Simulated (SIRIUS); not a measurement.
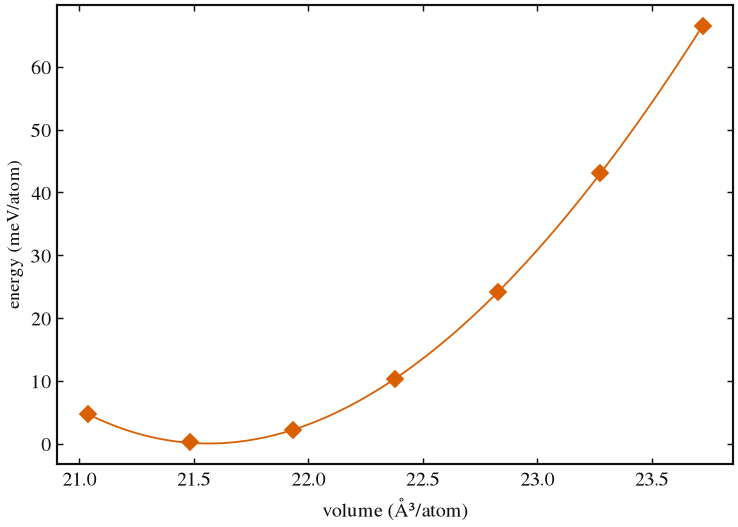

The figure shows the energy against volume for Hf, space group P6_3/mmc (No. 194).

Structure:
```xyz
2
Lattice="3.1967 0.0000 0.0000 -1.5983 2.7684 0.0000 0.0000 0.0000 5.0578" Properties=species:S:1:pos:R:3 pbc="T T T"
Hf    1.5984    0.9228    3.7934
Hf    0.0000    1.8456    1.2645
```

Computed with SIRIUS 7.12.0: all-electron LAPW DFT, no spin polarisation; energies at scaled volumes of the given cell, shape and fractions fixed, counted from the fit's minimum, third-order Birch-Murnaghan fit. Level: PBEsol.

```csv
setting,value
k mesh,10×10×5
occupations,Fermi–Dirac
smearing width,0.05 eV
potentials,all electron FP LAPW
program settings,"basis apw+lo standard, gk cutoff 3.47 1/bohr, pw cutoff 20 1/bohr"
```

This calculation gives: equilibrium volume 21.56 Å³/atom and bulk modulus 113 GPa.

Now the level changes from PBEsol to RPBE. How do these quantities change?

The equilibrium volume rises from 21.56 to 23.10 Å³/atom (+7.1 %) and the bulk modulus falls from 113 to 102 GPa (−10 %).

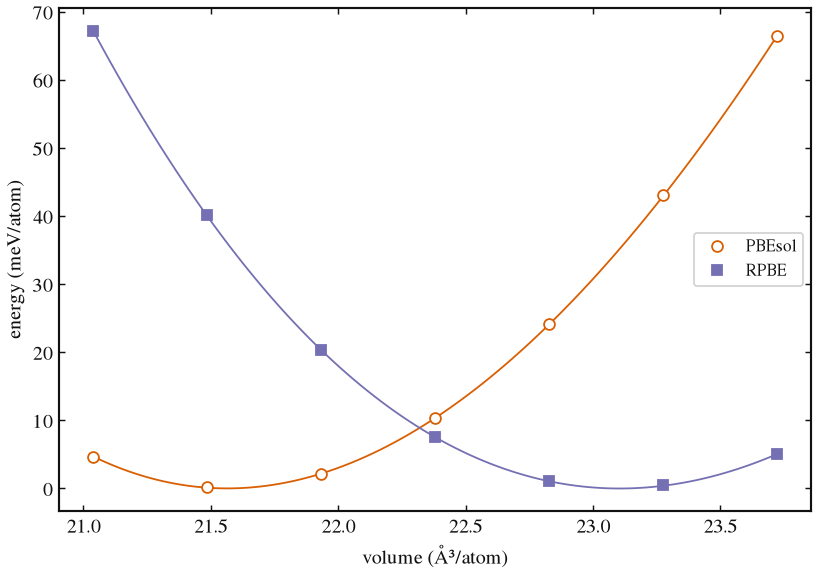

The two results together.

For both, limits of the calculation: the atomic fractions, and in a volume scan the shape, are frozen while scaling, which makes layered, chain and framework solids too stiff.

V0 and the bulk modulus come from third-order Birch–Murnaghan fits.

Wall times with 2 atoms in the input: RPBE equation of state, 7.4 min on one thread of Arm Neoverse V2; PBEsol equation of state, 16 min on one thread of Intel Xeon at 2.5 GHz (Skylake/Cascade Lake). The times give a sense of scale, and aren't a controlled comparison. The hosts were shared, so the times are rough.
